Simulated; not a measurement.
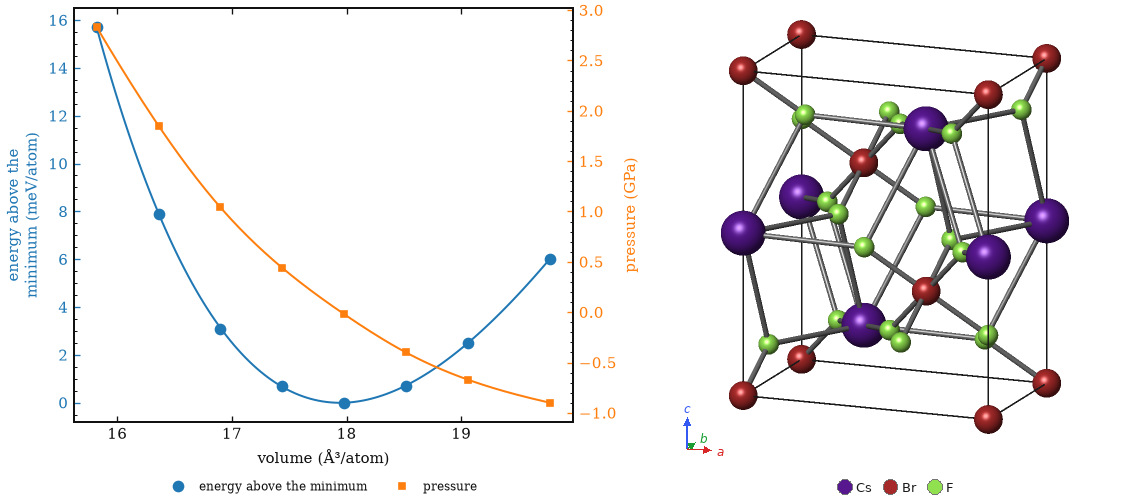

The figure shows the energy above the minimum and pressure against volume for CsBrF₆, space group R-3 (No. 148). The conventional cell is drawn beside the plot.

Starting cell:
```
CELL_PARAMETERS angstrom
3.94406 2.27710 2.66913
-3.94406 2.27710 2.66913
0.00000 -4.55421 2.66913
ATOMIC_POSITIONS crystal
Cs 0.50000 0.50000 0.50000
Br 0.00000 0.00000 0.00000
F 0.07633 0.80964 0.70087
F 0.70087 0.07633 0.80964
F 0.80964 0.70087 0.07633
F 0.92367 0.19036 0.29913
F 0.29913 0.92367 0.19036
F 0.19036 0.29913 0.92367
```

Calculation: third-order Birch-Murnaghan fit to density functional energies at scaled volumes of the given relaxed cell, shape and atoms relaxed at each volume (as far as symmetry leaves them free); energies count from the fitted minimum; plane waves with PAW datasets, Γ-centred k mesh. Level: r2SCAN, no spin polarisation.

- wave cutoff: 500 eV
- k mesh: 6×6×6
- occupations: Gaussian
- smearing width: 0.02 eV

### Give the fitted equation-of-state parameters.

A third-order Birch–Murnaghan fit gives V0 = 17.94 Å³/atom, B0 = 13.9 GPa.

### How does the pressure vary with volume?

It falls from 2.83 GPa at volume 15.821 Å³/atom to −0.90 GPa at 19.777 Å³/atom, and changes sign near 17.96 Å³/atom.

The computed values:

```json
{"volume (Å³/atom)": "15.821", "energy above the minimum (meV/atom)": "15.7", "pressure (GPa)": "2.83"}
{"volume (Å³/atom)": "16.361", "energy above the minimum (meV/atom)": "7.9", "pressure (GPa)": "1.85"}
{"volume (Å³/atom)": "16.900", "energy above the minimum (meV/atom)": "3.1", "pressure (GPa)": "1.04"}
{"volume (Å³/atom)": "17.439", "energy above the minimum (meV/atom)": "0.7", "pressure (GPa)": "0.44"}
{"volume (Å³/atom)": "17.979", "energy above the minimum (meV/atom)": "0.0", "pressure (GPa)": "-0.02"}
{"volume (Å³/atom)": "18.518", "energy above the minimum (meV/atom)": "0.7", "pressure (GPa)": "-0.40"}
{"volume (Å³/atom)": "19.057", "energy above the minimum (meV/atom)": "2.5", "pressure (GPa)": "-0.67"}
{"volume (Å³/atom)": "19.777", "energy above the minimum (meV/atom)": "6.0", "pressure (GPa)": "-0.90"}
```

Wall times with 8 atoms in the input, where recorded: r2SCAN cell relaxation, 73 s; r2SCAN fixed-volume relaxation (7 runs), 58 s to 2.2 min each. They ran on 2 threads of Arm Neoverse V1. Launch command: `dft run input.yaml --threads 2 --pin off --max-ram 5120MiB --backend cpu --events-out ev --progress --plain --runs-dir out`. This isn't a like-for-like benchmark. The hosts were shared, and the program was a development build.
